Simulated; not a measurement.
# Single-point calculation of Ta$_{16}$N$_{17}$ (part 2 of 2)

The same run, continued: Ta$_{16}$N$_{17}$ (slab, 33 atoms in the cell); DFT PBEsol, scalar-relativistic, plane waves, PAW, no spin polarisation; cutoff 420 eV, 8×6×1 k-mesh, Gaussian smearing of 0.1 eV. The structure derives from an entry of the Crystallography Open Database. It belongs to a series of runs on one base structure; here: (1 1 1) slab cut from the bulk.

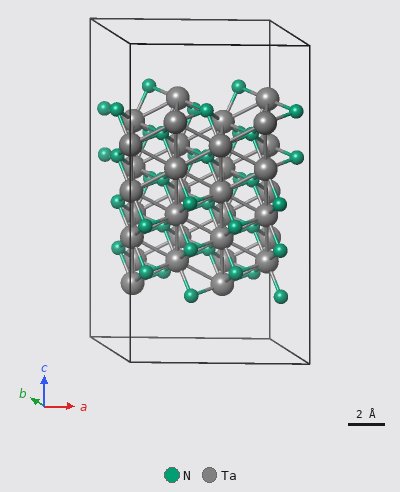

*The input geometry (ball-and-stick view of the 2 × 1 repeat of the cell, with the vacuum cut short, seen slightly off an axis). An atom can appear more than once, as a periodic image.*

Output, continued:
```
  k-point 0: bands = ["-62.3611", "-62.3585", "-62.1074", "-62.1061", "-61.8521", "-61.8183", "-61.7754", "-61.7649", "-61.7498", "-61.7470", "-61.7341", "-61.7335", "-61.6985", "-61.6925", "-61.6411", "-61.6394", "-29.1441", "-29.1404", "-29.0408", "-29.0322", "-29.0078", "-28.9869", "-28.9791", "-28.9320", "-28.8817", "-28.8766", "-28.8696", "-28.8171", "-28.7971", "-28.7542", "-28.7379", "-28.7189", "-28.6637", "-28.6541", "-28.6230", "-28.5877", "-28.5783", "-28.5512", "-28.5020", "-28.4658",
      "-28.4291", "-28.4177", "-28.4137", "-28.4098", "-28.3584", "-28.3404", "-28.2803", "-28.2478", "-28.2210", "-28.2174", "-28.2124", "-28.2009", "-28.1928", "-28.1594", "-28.1355", "-28.1118", "-28.0928", "-28.0850", "-28.0222", "-28.0083", "-27.9651", "-27.9410", "-27.9204", "-27.8676", "-10.9324", "-10.2422", "-9.4247", "-9.0741", "-9.0385", "-8.9950", "-8.9258", "-8.8669", "-8.7868", "-8.7861", "-8.7685", "-8.3086", "-8.2806", "-7.5053", "-7.4993", "-6.3908",
      "-6.3870", "-2.5357", "-1.5372", "-1.1140", "-1.1033", "-0.7750", "-0.7601", "-0.5961", "-0.5342", "-0.4793", "-0.3836", "-0.3448", "-0.0049", "0.0321", "0.2010", "0.2596", "0.2958", "0.3727", "0.5169", "0.5507", "0.5784", "0.6965", "0.7696", "0.9240", "1.0992", "1.1391", "1.2556", "1.4935", "1.5272", "1.5360", "1.5982", "1.6492", "1.7517", "1.8359", "1.8904", "2.0179", "2.2611", "2.2649", "2.3739", "2.5531",
      "2.5702", "2.6731", "2.7808", "3.1593", "3.3887", "3.4184", "3.5236", "3.6774", "3.8205", "4.0474", "4.0797", "4.0927", "4.5121", "4.7490", "4.7562", "4.8814", "5.1662", "5.5063", "5.5505", "5.7196", "5.9312", "6.1469", "6.1566", "6.2366", "6.2628", "6.3562", "6.4278", "6.6227", "6.7044", "6.7119", "6.9102", "6.9254", "7.3502", "7.4549", "7.5501", "7.5921", "7.6043", "7.8379", "8.2058", "8.2827",
      "8.3115", "8.4064", "8.5351", "8.6484", "8.7319", "8.8351", "8.8727", "8.9281", "9.0600", "9.2084", "9.3795", "9.4567", "9.4993", "9.8024", "10.1381", "10.1965", "10.2981", "10.4789", "10.5090", "10.5280"]
  k-point 1: bands = ["-62.3611", "-62.3585", "-62.1075", "-62.1061", "-61.8500", "-61.8206", "-61.7743", "-61.7639", "-61.7521", "-61.7492", "-61.7336", "-61.7307", "-61.6991", "-61.6941", "-61.6405", "-61.6386", "-29.1448", "-29.1393", "-29.0563", "-29.0299", "-28.9995", "-28.9733", "-28.9561", "-28.9049", "-28.8904", "-28.8728", "-28.8456", "-28.8187", "-28.7956", "-28.7548", "-28.7360", "-28.7098", "-28.6626", "-28.6449", "-28.6410", "-28.5957", "-28.5847", "-28.5702", "-28.5350", "-28.4808",
      "-28.4429", "-28.4210", "-28.4046", "-28.3960", "-28.3617", "-28.3296", "-28.2827", "-28.2645", "-28.2413", "-28.2365", "-28.2169", "-28.2037", "-28.1938", "-28.1880", "-28.1570", "-28.1419", "-28.0382", "-28.0175", "-28.0138", "-28.0002", "-27.9664", "-27.9450", "-27.9195", "-27.8720", "-10.8105", "-10.1501", "-9.3980", "-9.2526", "-9.1248", "-9.0782", "-8.9353", "-8.9109", "-8.8893", "-8.7566", "-8.5702", "-8.3028", "-8.2637", "-7.5167", "-7.5055", "-6.3964",
      "-6.3917", "-2.2863", "-1.7260", "-1.3805", "-1.0087", "-0.9489", "-0.6821", "-0.5572", "-0.4877", "-0.4339", "-0.4154", "-0.3086", "-0.0409", "0.0900", "0.1388", "0.1903", "0.2478", "0.2938", "0.3571", "0.5063", "0.7410", "0.8270", "0.8826", "0.9907", "1.0216", "1.2268", "1.2755", "1.3323", "1.4381", "1.5381", "1.6235", "1.7114", "1.7724", "1.8737", "1.8977", "2.0246", "2.1754", "2.3182", "2.4432", "2.5599",
      "2.5890", "2.6286", "3.0956", "3.1391", "3.2906", "3.4652", "3.5894", "3.6403", "3.7053", "3.9960", "4.1007", "4.4462", "4.6766", "4.7117", "4.8431", "4.9515", "5.0792", "5.5455", "5.5615", "5.7049", "5.8787", "5.9360", "6.1398", "6.2166", "6.3342", "6.3492", "6.4752", "6.6446", "6.7873", "6.9438", "7.0438", "7.1432", "7.2654", "7.3562", "7.4549", "7.6006", "7.7273", "7.8575", "8.0134", "8.0449",
      "8.1761", "8.2209", "8.3442", "8.4510", "8.5964", "8.7772", "8.8049", "8.8603", "9.0645", "9.0743", "9.2516", "9.4885", "9.5316", "9.7244", "10.0526", "10.2373", "10.3032", "10.3530", "10.4262", "10.4705"]
  k-point 2: bands = ["-62.3611", "-62.3585", "-62.1075", "-62.1061", "-61.8442", "-61.8266", "-61.7716", "-61.7615", "-61.7563", "-61.7532", "-61.7328", "-61.7268", "-61.7001", "-61.6972", "-61.6394", "-61.6370", "-29.1479", "-29.1385", "-29.0708", "-29.0345", "-28.9946", "-28.9629", "-28.8992", "-28.8686", "-28.8607", "-28.8452", "-28.8218", "-28.8029", "-28.7863", "-28.7706", "-28.6986", "-28.6907", "-28.6688", "-28.6494", "-28.6421", "-28.6242", "-28.5974", "-28.5878", "-28.5602", "-28.5196",
      "-28.4683", "-28.4568", "-28.4483", "-28.4087", "-28.3822", "-28.3749", "-28.3543", "-28.2662", "-28.2560", "-28.2436", "-28.2150", "-28.2058", "-28.1807", "-28.1710", "-28.1454", "-28.0914", "-28.0061", "-27.9983", "-27.9883", "-27.9751", "-27.9723", "-27.9567", "-27.9131", "-27.8836", "-10.4696", "-9.9013", "-9.5101", "-9.4487", "-9.3228", "-9.1852", "-9.0975", "-8.9903", "-8.9142", "-8.7498", "-8.4372", "-8.2808", "-8.1705", "-7.5306", "-7.5157", "-6.3979",
      "-6.3950", "-2.1655", "-1.6508", "-1.3704", "-1.0144", "-0.9559", "-0.8348", "-0.5732", "-0.5403", "-0.4387", "-0.3927", "-0.3131", "-0.1589", "-0.0591", "0.0320", "0.1161", "0.1908", "0.2188", "0.3665", "0.4425", "0.5725", "0.6225", "0.9530", "1.0411", "1.0693", "1.1406", "1.2206", "1.3953", "1.5889", "1.7117", "1.7186", "1.8358", "1.9233", "1.9528", "2.0142", "2.0961", "2.2991", "2.3325", "2.4338", "2.5202",
      "2.7322", "2.7670", "2.9293", "3.0664", "3.2998", "3.4100", "3.4492", "3.7769", "3.8251", "4.2124", "4.3848", "4.6247", "4.7167", "4.8174", "4.8770", "5.0358", "5.4896", "5.5674", "5.6140", "5.6583", "5.7763", "5.9676", "6.1845", "6.2040", "6.3848", "6.4806", "6.5351", "6.6807", "6.7862", "6.8421", "6.9191", "6.9992", "7.2159", "7.3295", "7.3695", "7.5417", "7.5995", "7.6274", "7.7100", "7.8983",
      "7.9841", "8.0703", "8.1708", "8.2892", "8.3816", "8.4300", "8.7332", "8.9465", "8.9610", "9.0910", "9.1325", "9.2151", "9.3669", "9.6221", "9.7786", "10.0379", "10.3753", "10.4260", "10.4447", "10.5362"]
  k-point 25: bands = ["-62.3603", "-62.3576", "-62.1059", "-62.1045", "-61.8296", "-61.8105", "-61.7672", "-61.7629", "-61.7540", "-61.7508", "-61.7337", "-61.7315", "-61.7133", "-61.7036", "-61.6483", "-61.6476", "-29.1773", "-29.1690", "-29.0584", "-29.0163", "-28.9936", "-28.9738", "-28.9404", "-28.9039", "-28.8497", "-28.8417", "-28.8021", "-28.7952", "-28.7783", "-28.7409", "-28.7117", "-28.7051", "-28.6826", "-28.6527", "-28.6173", "-28.5971", "-28.5743", "-28.5405", "-28.5182", "-28.4955",
      "-28.4382", "-28.4061", "-28.4026", "-28.3588", "-28.3366", "-28.3328", "-28.2895", "-28.2454", "-28.1923", "-28.1894", "-28.1668", "-28.1627", "-28.1491", "-28.1401", "-28.1346", "-28.1174", "-28.1068", "-28.1034", "-28.0786", "-28.0577", "-28.0332", "-28.0218", "-28.0134", "-27.9995", "-9.6965", "-9.6594", "-9.6451", "-9.4243", "-9.3293", "-9.1840", "-9.1656", "-9.1181", "-9.0640", "-9.0158", "-8.6527", "-8.3864", "-8.1802", "-7.6072", "-7.4872", "-6.5023",
      "-6.4466", "-2.1113", "-1.1773", "-1.1049", "-1.0611", "-0.9900", "-0.9061", "-0.8916", "-0.7334", "-0.5984", "-0.4043", "-0.2876", "-0.1066", "-0.0241", "0.1369", "0.2540", "0.4915", "0.6241", "0.6906", "0.7117", "0.7824", "0.9639", "1.0032", "1.1429", "1.2064", "1.2580", "1.4036", "1.4173", "1.5374", "1.6575", "1.6920", "1.9135", "1.9994", "2.0661", "2.1376", "2.1572", "2.2542", "2.3084", "2.3722", "2.3955",
      "2.5994", "2.7070", "2.8915", "3.0937", "3.1657", "3.3295", "3.3708", "3.4931", "3.8765", "3.9891", "4.1018", "4.1872", "4.2626", "4.3855", "4.4431", "4.5625", "4.6576", "4.7435", "4.8213", "5.0434", "5.1984", "5.3029", "5.5644", "5.6458", "5.9112", "6.0148", "6.2868", "6.4043", "6.5327", "6.7078", "6.8138", "7.0318", "7.2488", "7.3657", "7.4763", "7.8360", "8.0020", "8.1552", "8.1824", "8.3032",
      "8.3701", "8.5004", "8.7717", "8.7884", "9.0072", "9.2202", "9.2550", "9.2962", "9.5004", "9.8561", "9.9321", "9.9882", "10.0641", "10.0791", "10.3002", "10.3168", "10.3480", "10.4862", "10.6534", "10.7393"]
```

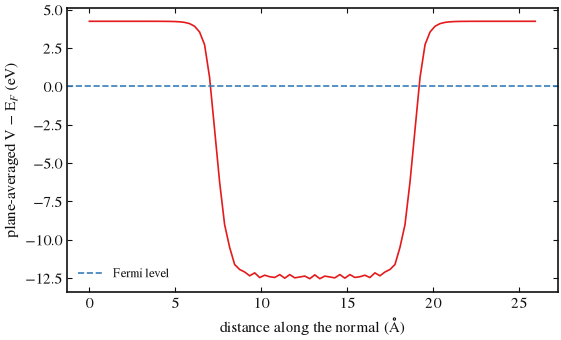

*Plane average of the electrostatic potential energy of an electron across the cell, from the Fermi level.*

The vacuum level lies 4.23 eV above the Fermi level.

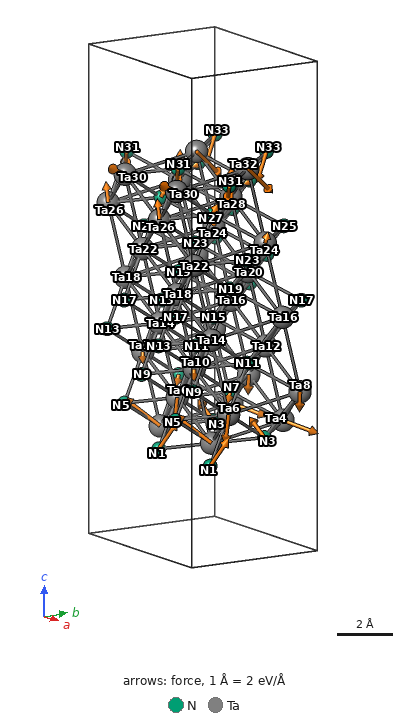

*Forces on the atoms as orange arrows (ball-and-stick view of the 2 × 1 repeat of the cell, with the vacuum cut short, seen slightly off an axis; atoms are numbered from 1 in the order of the input); the smallest are left out.*

The largest act on Ta2, Ta32 (3.46 eV/Å); Ta30 (2.99 eV/Å); Ta4 (2.98 eV/Å); N33 (2.62 eV/Å), among others. The geometry is not a stationary point of this energy.

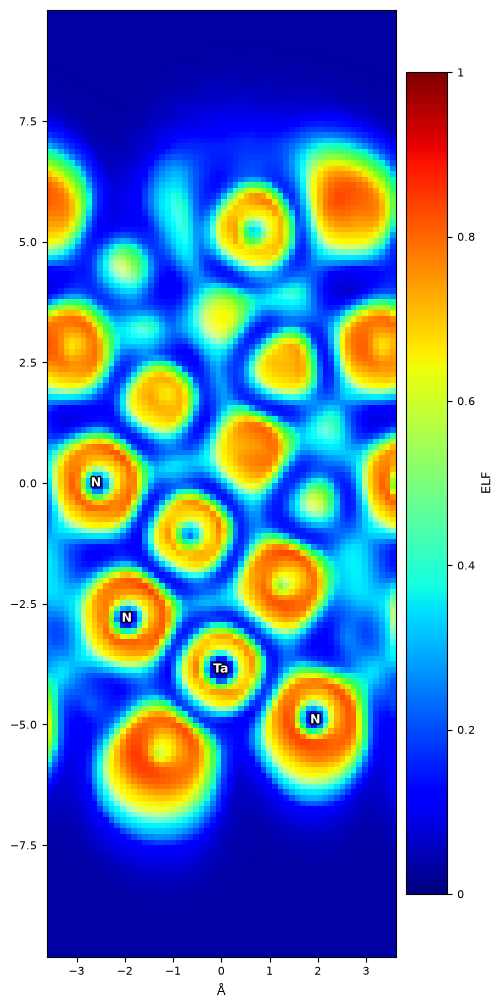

*Electron localisation function on the (100) plane of the calculation cell, a cut from vacuum to vacuum.*

The section cuts through N and Ta sites. Ta–N (2.22 Å): the ELF is about 0.20 at the midpoint; no shared pair; the contact is polar. The strong features right at Ta lie inside the PAW spheres (semicore, d or f shells) and say nothing about bonding. The fields are those of the smooth PAW valence density.

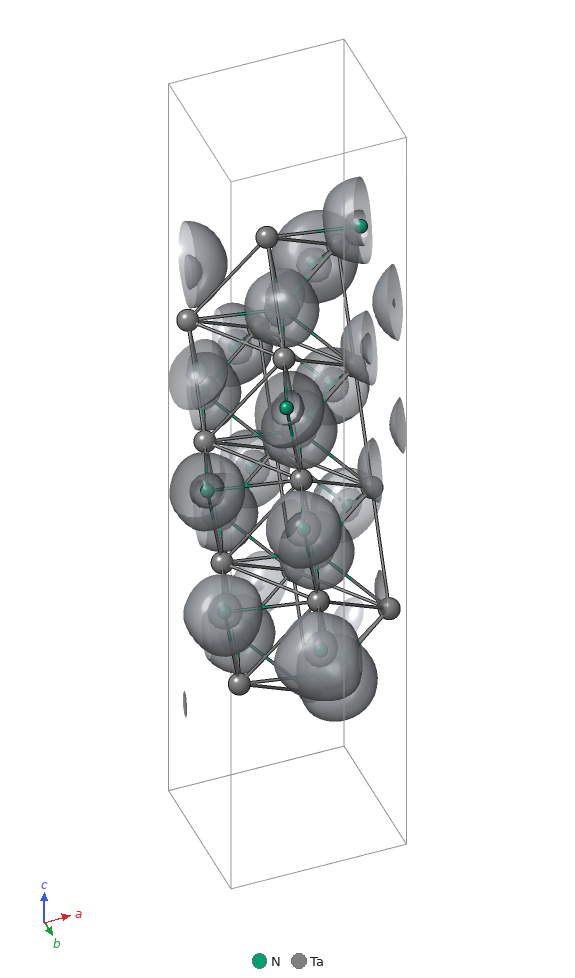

*Isosurface of the electron localisation function at 0.65 (grey), seen at an oblique angle. Only the valence region is drawn (cores and ρ < 0.01 e/Å³ removed). Sticks mark near contacts.*

Along the contacts the grid gives the following. Ta–N (2.22 Å): the ELF is about 0.15 at the midpoint (no shared pair; the contact is polar). Ta–Ta (2.89 Å): the ELF is about 0.30 at the midpoint; no localised pair between them.

Key numbers:

- outcome: converged
- electrons treated: 293
- free energy: −163362.1689 eV
- work function, top face: 4.23 eV
- work function, bottom face: 4.23 eV
- Fermi energy: 6.426 eV
- gap on the k-point mesh: none (metallic)
- work function (upper face): 4.23 eV
- largest force (length of the vector): 3.462 eV/Å
- wall time: 91 s (CPU time 6 min)
- peak memory: 4.3 GiB

Remarks:

Warnings of the run: the exchange-correlation potential is rough where the density is thin. Spin–orbit coupling is left out, which matters for Ta. The cell holds an odd number of electrons but the run has no spin polarisation.

Hardware used: 4 threads of Intel Xeon 6975P-C (Granite Rapids). The host was shared, and the program was a development build.
